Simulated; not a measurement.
## Geometry relaxation of Li4La8H4O11 (charge +1) (part 3 of 3)

Continued. System: Li4La8H4O11 (defect cell, 27 atoms in the cell, total charge +1). Method: DFT PBEsol, scalar-relativistic, plane waves, PAW, spin-polarised; cutoff 420 eV, 2×2×2 k-mesh, Gaussian smearing of 0.02 eV, collinear spins. The structure derives from a Materials Project entry. It belongs to a series of runs on one base structure; here: V_O, charge +1, atoms relaxed at the host's cell.

### Output, continued
```
--- Relaxed structure (5 steps of the walk, 4 accepted, 0 SCFs on fresh bases) ---
  F+E_penalty+E_count = -56386.20119511 eV   max|allowed force component| = 8.750e-3 eV/Å
  atoms:
    - { symbol: H, position: [0.001615987810842207, 0.258098504530253, 0.4836673734490547] }
    - { symbol: H, position: [-0.0013835587166310776, 0.7425801277239126, 0.4835205951994967] }
    - { symbol: H, position: [-0.0001428212931800708, 0.25780227421382257, 0.014274031727559115] }
    - { symbol: H, position: [-0.0031391011828415093, 0.7423017315103209, 0.01413152583154129] }
    - { symbol: La, position: [0.7238978236461346, 0.6819930828741887, 0.6814716115540941] }
    - { symbol: La, position: [0.7285424170937651, 0.18182953552144418, 0.6825986262666942] }
    - { symbol: La, position: [0.7149660841298519, 0.6868043070738743, 0.17767417127885957] }
    - { symbol: La, position: [0.71971860976055, 0.1732980739910362, 0.1776671229078703] }
    - { symbol: La, position: [0.26991595992297096, 0.818547864583154, 0.8151669922787219] }
    - { symbol: La, position: [0.27457396687080105, 0.3184313473181696, 0.8163731867778619] }
    - { symbol: La, position: [0.2787496755654756, 0.8270850879050251, 0.32010164870273156] }
    - { symbol: La, position: [0.2835103582483678, 0.31361149597053356, 0.32017785288878015] }
    - { symbol: Li, position: [0.003943364352963847, 0.0002698836513449625, 0.0016499537890877257] }
    - { symbol: Li, position: [0.004624116365072821, 0.5022056963017585, -0.005861068397351199] }
    - { symbol: Li, position: [-0.005397080918354179, 0.00013067269496140144, 0.49618136222230863] }
    - { symbol: Li, position: [-0.006319991398003563, 0.4981443529208618, 0.5036023006344706] }
    - { symbol: O, position: [-0.0007597523415810368, 0.00021694407180501422, 0.24890574102307678] }
    - { symbol: O, position: [-0.0007494613629560294, 0.5001959971079633, 0.7489024781954239] }
    - { symbol: O, position: [-0.000760750601938342, 0.00020052077014487483, 0.7489096018315943] }
    - { symbol: O, position: [0.6563751658910217, 0.41175582520398235, 0.40182944269596865] }
    - { symbol: O, position: [0.6490216422232453, 0.9160259566216846, 0.41310634409845176] }
    - { symbol: O, position: [0.650049648536348, 0.4157683528429068, 0.9217872648266414] }
    - { symbol: O, position: [0.6435620460168133, 0.907505049064403, 0.9082157589287012] }
    - { symbol: O, position: [0.3494304766703566, 0.0843208150579253, 0.08471192725269229] }
    - { symbol: O, position: [0.3421244650054642, 0.5885797990065619, 0.09600936172534397] }
    - { symbol: O, position: [0.3548987803846894, 0.09288024799326597, 0.5896011978512722] }
    - { symbol: O, position: [0.3484677388207523, 0.5846471688746961, 0.5760361842590541] }
--- Löwdin populations: 27 sites ---
  site symbol       q [e]    m [muB]
     0      H      1.2467    -0.0043
     1      H      1.2437    -0.0034
     2      H      1.2437    -0.0034
     3      H      1.2467    -0.0043
     4     La     10.1702     0.0258
     5     La     10.1835     0.0238
     6     La     10.2651     0.1881
     7     La     10.2763     0.1889
     8     La     10.1835     0.0238
     9     La     10.1701     0.0258
    10     La     10.2763     0.1889
    11     La     10.2650     0.1880
    12     Li      2.2784     0.0002
    13     Li      2.3117     0.0363
    14     Li      2.2784     0.0002
    15     Li      2.3117     0.0364
    16      O      6.6607    -0.0017
    17      O      6.6754     0.0004
    18      O      6.6483    -0.0019
    19      O      6.5753     0.0090
    20      O      6.5495     0.0074
    21      O      6.5722     0.0028
    22      O      6.5495     0.0023
    23      O      6.5496     0.0074
    24      O      6.5751     0.0090
    25      O      6.5496     0.0022
    26      O      6.5720     0.0028
  spilling = 0.003381 (of n_electrons = 169.000000)
```

### File populations.tsv
```
# site	symbol	l	j	q_up	q_dn
# orbitals = lowdin
# n_electrons = 169.000000
# spilling = 0.003381
# projection_atom_La: [Kr 4d10] 4f0 5s2 5p6 5d1 6s2
0	H	0_1S	-	0.621206	0.625521
1	H	0_1S	-	0.620181	0.623542
2	H	0_1S	-	0.620180	0.623538
3	H	0_1S	-	0.621211	0.625525
4	La	0_5S	-	0.936928	0.936572
4	La	0_6S	-	0.179503	0.178441
4	La	1_5P	-	2.957663	2.957489
4	La	2_5D	-	0.877259	0.857664
4	La	3_4F	-	0.146673	0.142029
5	La	0_5S	-	0.936442	0.935956
5	La	0_6S	-	0.180505	0.178859
5	La	1_5P	-	2.957360	2.957191
5	La	2_5D	-	0.882223	0.864130
5	La	3_4F	-	0.147140	0.143712
6	La	0_5S	-	0.940360	0.939054
6	La	0_6S	-	0.194613	0.176525
6	La	1_5P	-	2.959880	2.956231
6	La	2_5D	-	0.980411	0.832042
6	La	3_4F	-	0.151308	0.134664
7	La	0_5S	-	0.939900	0.938538
7	La	0_6S	-	0.196231	0.177051
7	La	1_5P	-	2.959694	2.955917
7	La	2_5D	-	0.985865	0.836156
7	La	3_4F	-	0.150921	0.136035
8	La	0_5S	-	0.936445	0.935959
8	La	0_6S	-	0.180503	0.178858
8	La	1_5P	-	2.957359	2.957191
8	La	2_5D	-	0.882211	0.864138
8	La	3_4F	-	0.147140	0.143713
9	La	0_5S	-	0.936936	0.936581
9	La	0_6S	-	0.179498	0.178437
9	La	1_5P	-	2.957671	2.957497
9	La	2_5D	-	0.877197	0.857623
9	La	3_4F	-	0.146657	0.142013
10	La	0_5S	-	0.939901	0.938540
10	La	0_6S	-	0.196240	0.177053
10	La	1_5P	-	2.959695	2.955918
10	La	2_5D	-	0.985838	0.836159
10	La	3_4F	-	0.150917	0.136035
11	La	0_5S	-	0.940366	0.939061
11	La	0_6S	-	0.194617	0.176522
11	La	1_5P	-	2.959887	2.956238
11	La	2_5D	-	0.980313	0.832032
11	La	3_4F	-	0.151307	0.134663
12	Li	0_1S	-	0.967145	0.967109
12	Li	0_2S	-	0.172158	0.172024
13	Li	0_1S	-	0.969526	0.968903
13	Li	0_2S	-	0.204498	0.168778
14	Li	0_1S	-	0.967145	0.967109
14	Li	0_2S	-	0.172157	0.172023
15	Li	0_1S	-	0.969525	0.968902
15	Li	0_2S	-	0.204508	0.168776
16	O	0_2S	-	0.849827	0.849850
16	O	1_2P	-	2.479641	2.481334
17	O	0_2S	-	0.850866	0.850279
17	O	1_2P	-	2.487047	2.487229
18	O	0_2S	-	0.848861	0.848557
18	O	1_2P	-	2.474369	2.476560
19	O	0_2S	-	0.856925	0.855561
19	O	1_2P	-	2.435221	2.427594
20	O	0_2S	-	0.852491	0.851649
20	O	1_2P	-	2.425966	2.419433
21	O	0_2S	-	0.857233	0.856621
21	O	1_2P	-	2.430277	2.428066
22	O	0_2S	-	0.852839	0.852672
22	O	1_2P	-	2.423033	2.420949
23	O	0_2S	-	0.852502	0.851660
23	O	1_2P	-	2.426005	2.419469
24	O	0_2S	-	0.856920	0.855557
24	O	1_2P	-	2.435147	2.427518
25	O	0_2S	-	0.852844	0.852677
25	O	1_2P	-	2.423061	2.420979
26	O	0_2S	-	0.857223	0.856611
26	O	1_2P	-	2.430204	2.427992
```

### Trajectory as extended XYZ (Å, eV, eV/Å), 4 of the 5 frames kept, from step=1 to step=5
```
27
Lattice="1.7676 1.8695 6.3910 -7.0703 0.0000 0.0000 0.0000 -7.4782 0.0000" Properties=species:S:1:pos:R:3:forces:R:3 step=1 energy=-56386.13360
H    -1.8298   -3.5978   -0.0028   -0.0090   0.0293  -0.0036
H    -5.2449   -3.5980    0.0195   -0.0542   0.0251  -0.0248
H    -1.8295   -0.1309   -0.0277    0.0018  -0.0154   0.0233
H    -5.2452   -0.1302   -0.0040   -0.0188  -0.0262  -0.0023
La   -3.5368   -3.7413    4.6151   -0.0385   0.0126   0.3139
La   -0.0009   -3.7527    4.6407    0.0312  -0.0224   0.3473
La   -3.5960    0.0032    4.5753    0.0492   0.0279  -0.0286
La    0.0484    0.0170    4.5933   -0.0219   0.0775   0.0498
La   -5.3056   -5.5845    1.7426   -0.0069   0.0484  -0.3446
La   -1.7706   -5.5963    1.7686   -0.0053   0.0125  -0.3565
La   -5.3547   -1.8763    1.7900    0.0467  -0.0518  -0.0456
La   -1.7111   -1.8623    1.8084   -0.0938  -0.0009  -0.0128
Li   -0.0002    0.0000    0.0287    0.0139   0.0310  -0.0180
Li   -3.5430    0.0460    0.0136    0.0335   0.1346   0.0272
Li   -0.0044   -3.7288   -0.0334   -0.0166  -0.0294   0.0133
Li   -3.5483   -3.7326   -0.0545    0.1103  -0.4381   0.0232
O    -0.0020   -1.8644   -0.0040    0.0038   0.0013   0.0005
O    -3.5370   -5.6035   -0.0034   -0.0129   0.1457  -0.0186
O    -0.0023   -5.6035   -0.0035    0.0032   0.0025  -0.0010
O    -1.7945   -1.8177    4.1879    0.1541   0.2330  -0.0312
O    -5.2925   -1.9052    4.1580   -0.1347   0.2705  -0.1453
O    -1.7714   -5.6477    4.1453   -0.0358  -0.1942   0.1617
O    -5.3003   -5.5645    4.1254    0.0282  -0.2632  -0.0137
O    -0.0147    0.0452    2.2251    0.1360  -0.2705   0.1461
O    -3.5118   -0.0415    2.1960   -0.1644  -0.2174   0.0586
O    -0.0065   -3.7722    2.2576   -0.0272   0.2646   0.0151
O    -3.5358   -3.6892    2.2387    0.0281   0.2129  -0.1331
27
Lattice="1.7676 1.8695 6.3910 -7.0703 0.0000 0.0000 0.0000 -7.4782 0.0000" Properties=species:S:1:pos:R:3:forces:R:3 step=2 energy=-56385.91776 accepted=F
H    -1.8221   -3.5805   -0.0096   -0.0154  -0.1757   0.0703
H    -5.2390   -3.6012   -0.0245   -0.0622  -0.2140  -0.0161
H    -1.8275   -0.1505    0.0159    0.0275   0.3035   0.0246
H    -5.2466   -0.1683   -0.0006   -0.0297   0.2193  -0.0601
La   -3.5530   -3.6967    4.6472    0.2001  -0.4130  -0.7528
La    0.0125   -3.7753    4.6991   -0.2092   0.5143  -1.0690
La   -3.5849   -0.0132    4.5861   -0.2192   0.3075  -0.4001
La    0.0376    0.0654    4.6326    0.2144  -0.6933  -0.7028
La   -5.3136   -5.5472    1.6828    0.0883  -0.5839   1.0051
La   -1.7669   -5.6268    1.7324   -0.0438   0.3550   0.8028
La   -5.3404   -1.9055    1.7509   -0.3515   0.5655   0.6376
La   -1.7375   -1.8266    1.7927    0.4104  -0.4374   0.5230
Li    0.0068    0.0038    0.0338    0.1952  -0.2339   0.0504
Li   -3.5449    0.0256    0.0281   -0.1782   0.0224  -0.0045
Li   -0.0080   -3.7232   -0.0386   -0.1984   0.2478  -0.0134
Li   -3.5269   -3.7826   -0.0621    0.1622   0.0335  -0.0197
O    -0.0020   -1.8595   -0.0024   -0.0163  -0.0145  -0.0138
O    -3.5367   -5.6311   -0.0068    0.0001   0.2967   0.0203
O    -0.0020   -5.5986   -0.0022   -0.0029  -0.0151  -0.0048
O    -1.7252   -1.7503    4.1784   -0.2834  -0.2016   0.2995
O    -5.3544   -1.8217    4.1235    0.2742  -0.4542   0.3766
O    -1.8022   -5.6926    4.1561    0.1074   0.1660  -0.0535
O    -5.2734   -5.6254    4.0960   -0.0813   0.4337   0.0840
O     0.0441   -0.0226    2.2591   -0.2700   0.4500  -0.3657
O    -3.5885   -0.0996    2.2115    0.2926   0.1907  -0.3283
O    -0.0364   -3.6955    2.2850    0.0919  -0.4386  -0.0731
O    -3.5105   -3.6300    2.2319   -0.1028  -0.2307  -0.0167
27
Lattice="1.7676 1.8695 6.3910 -7.0703 0.0000 0.0000 0.0000 -7.4782 0.0000" Properties=species:S:1:pos:R:3:forces:R:3 step=4 energy=-56386.19994
H    -1.8186   -3.6105    0.0197   -0.0278  -0.0092  -0.0179
H    -5.2569   -3.6174   -0.0038    0.0329  -0.0053  -0.0096
H    -1.8191   -0.1092   -0.0055   -0.0305   0.0059   0.0094
H    -5.2570   -0.1138   -0.0276    0.0261   0.0081   0.0154
La   -3.5429   -3.7436    4.6258    0.0067   0.0267   0.0223
La    0.0033   -3.7459    4.6556   -0.0107   0.0295   0.0134
La   -3.5923    0.0094    4.5683   -0.0008  -0.0310   0.0141
La    0.0481    0.0175    4.5994   -0.0063  -0.0284   0.0065
La   -5.3108   -5.5890    1.7249    0.0110  -0.0259  -0.0127
La   -1.7661   -5.5904    1.7555   -0.0061  -0.0265  -0.0219
La   -5.3554   -1.8738    1.7816    0.0055   0.0277  -0.0037
La   -1.7165   -1.8651    1.8138    0.0026   0.0303  -0.0157
Li    0.0043   -0.0064    0.0239   -0.0007   0.0050   0.0113
Li   -3.5432    0.0514    0.0249    0.0058   0.0137   0.0099
Li   -0.0103   -3.7192   -0.0308    0.0022  -0.0054  -0.0127
Li   -3.5320   -3.7769   -0.0424   -0.0083  -0.0140  -0.0035
O    -0.0022   -1.8627   -0.0051   -0.0021   0.0002   0.0005
O    -3.5375   -5.6018   -0.0049    0.0001  -0.0002   0.0003
O    -0.0031   -5.6019   -0.0047   -0.0004  -0.0002   0.0005
O    -1.7526   -1.7826    4.1959    0.0016   0.0171   0.0037
O    -5.3260   -1.8713    4.1479   -0.0041  -0.0231   0.0031
O    -1.7881   -5.6740    4.1545   -0.0003  -0.0102   0.0002
O    -5.2839   -5.5932    4.1126    0.0043   0.0232  -0.0036
O     0.0172    0.0147    2.2331    0.0049   0.0242  -0.0035
O    -3.5555   -0.0734    2.1871   -0.0009  -0.0164  -0.0076
O    -0.0243   -3.7404    2.2681   -0.0055  -0.0249   0.0032
O    -3.5199   -3.6599    2.2285    0.0007   0.0094  -0.0015
27
Lattice="1.7676 1.8695 6.3910 -7.0703 0.0000 0.0000 0.0000 -7.4782 0.0000" Properties=species:S:1:pos:R:3:forces:R:3 step=5 energy=-56386.20120
H    -1.8220   -3.6139    0.0103   -0.0062   0.0021  -0.0013
H    -5.2527   -3.6184   -0.0088    0.0017   0.0018   0.0004
H    -1.8230   -0.1070   -0.0009   -0.0021  -0.0019  -0.0003
H    -5.2538   -0.1115   -0.0201    0.0065  -0.0024   0.0013
La   -3.5424   -3.7428    4.6265   -0.0066   0.0015   0.0005
La    0.0022   -3.7426    4.6561    0.0037   0.0004  -0.0062
La   -3.5922    0.0080    4.5694    0.0047   0.0008   0.0032
La    0.0469    0.0169    4.5997   -0.0059  -0.0014   0.0004
La   -5.3103   -5.5913    1.7250   -0.0042  -0.0014   0.0067
La   -1.7661   -5.5917    1.7548    0.0076  -0.0011  -0.0004
La   -5.3550   -1.8726    1.7815    0.0059   0.0002  -0.0006
La   -1.7162   -1.8643    1.8119   -0.0039   0.0010  -0.0032
Li    0.0051   -0.0050    0.0252   -0.0015  -0.0011   0.0015
Li   -3.5426    0.0525    0.0296   -0.0025   0.0031  -0.0007
Li   -0.0105   -3.7206   -0.0345    0.0008   0.0012  -0.0018
Li   -3.5332   -3.7778   -0.0404    0.0028  -0.0044   0.0014
O    -0.0029   -1.8628   -0.0049    0.0008  -0.0002  -0.0002
O    -3.5379   -5.6018   -0.0048   -0.0001   0.0003  -0.0005
O    -0.0028   -5.6019   -0.0049   -0.0001   0.0004   0.0000
O    -1.7510   -1.7778    4.1949    0.0004   0.0079   0.0015
O    -5.3294   -1.8759    4.1479    0.0032  -0.0029   0.0043
O    -1.7906   -5.6780    4.1545   -0.0001  -0.0088   0.0021
O    -5.2788   -5.5886    4.1130   -0.0037   0.0036  -0.0019
O     0.0215    0.0198    2.2332   -0.0040   0.0034  -0.0036
O    -3.5567   -0.0784    2.1865   -0.0017  -0.0077  -0.0019
O    -0.0294   -3.7456    2.2682    0.0039  -0.0033   0.0017
O    -3.5177   -3.6562    2.2271    0.0005   0.0086  -0.0027
```

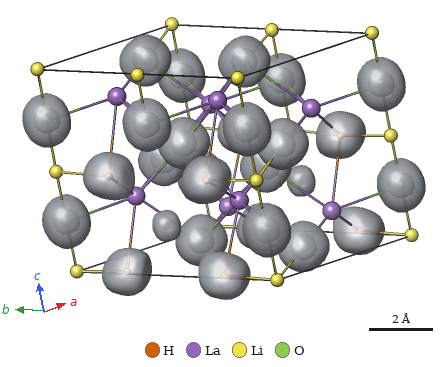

**Figure 1.** Isosurface of the electron localisation function at 0.75 (grey), seen at an oblique angle. Core shells and regions of very low density are left out. Sticks mark near contacts. The outline is the calculation cell. Profiles from the grid: Li–H (1.72 Å): the ELF climbs to about 1 towards the hydrogen, as it does in any bond to H. Li–O (1.82 Å): the ELF is about 0.60 at the midpoint. The fields are those of the smooth PAW valence density.

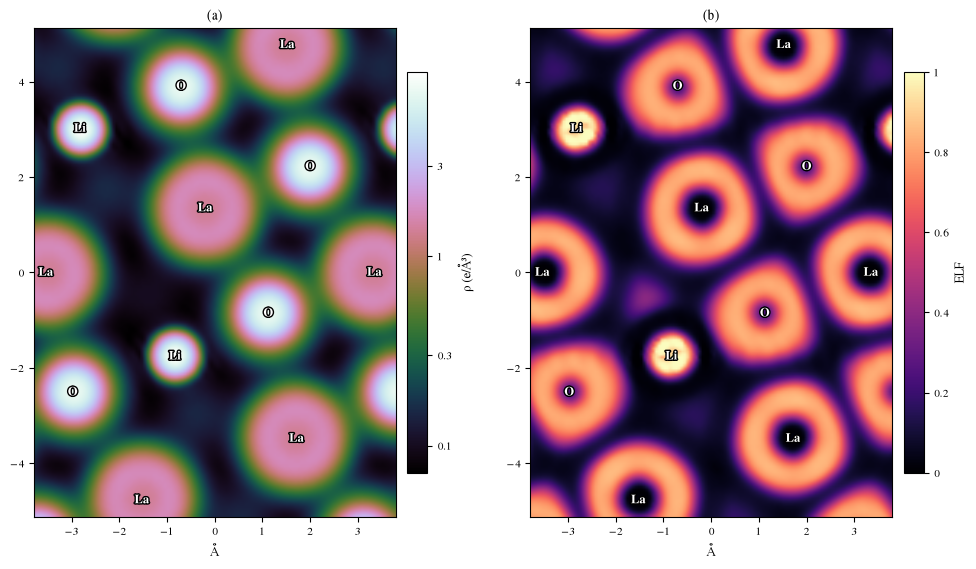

**Figure 2.** (a) valence pseudo-density; (b) electron localisation function on the (011̄) plane of the calculation cell. The plane passes through La, Li and O nuclei. La–O (2.37 Å): ρ at the midpoint is about 0.51 e/Å³; the ELF is about 0.30 at the midpoint. Away from the nuclei the density in this plane falls to 0.07 e/Å³ at its lowest. The strong features right at La and Li lie inside the PAW spheres (semicore, d or f shells) and say nothing about bonding.

Time and hardware: the PBEsol relaxation behind this (27 atoms in its input) needed 61 s (wall time) on 8 threads of Arm Neoverse V1, with a peak memory of 1.7 GiB. Launch command: `dft run input.yaml --threads 8 --pin off --max-ram 14336MiB --backend cpu --events-out ev --progress --plain --runs-dir out`. The machine was shared, so the time is rough. The program was a development build.
